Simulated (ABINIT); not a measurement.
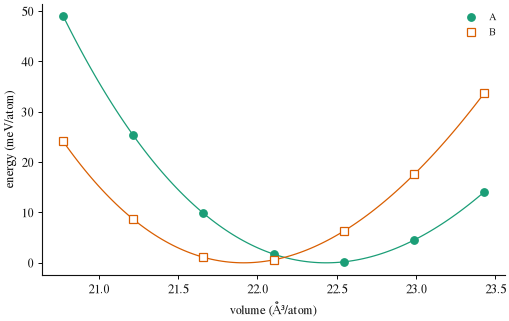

The picture above shows the energy against volume, with one curve for each functional, for Sn₂Pt (space group Fm-3m). The labels are replaced by letters. In alphabetical order the cases are: LDA; PBEsol.

Computed with ABINIT 10.8.3: plane-wave DFT, no spin polarisation; energies at scaled volumes of the given cell, shape and fractions fixed, counted from the fit's minimum, third-order Birch-Murnaghan fit. All runs: no spin polarisation.

- k mesh: 7×7×7
- occupations: Fermi–Dirac
- smearing width: 0.05 eV
- wave cutoff: 598.7 eV

Q: Which letter stands for which functional?

A: A: PBEsol; B: LDA.

Limits of the calculation: pressures at fixed basis lie under the slope of the energies; spin-orbit coupling left out, heavy elements.

Time and hardware: of two timed runs behind this (inputs of 3 atoms), the shorter needed 6.7 min of wall time and the longer 8.2 min, on one thread of Arm Neoverse V1. The hosts were shared, so the times are rough.
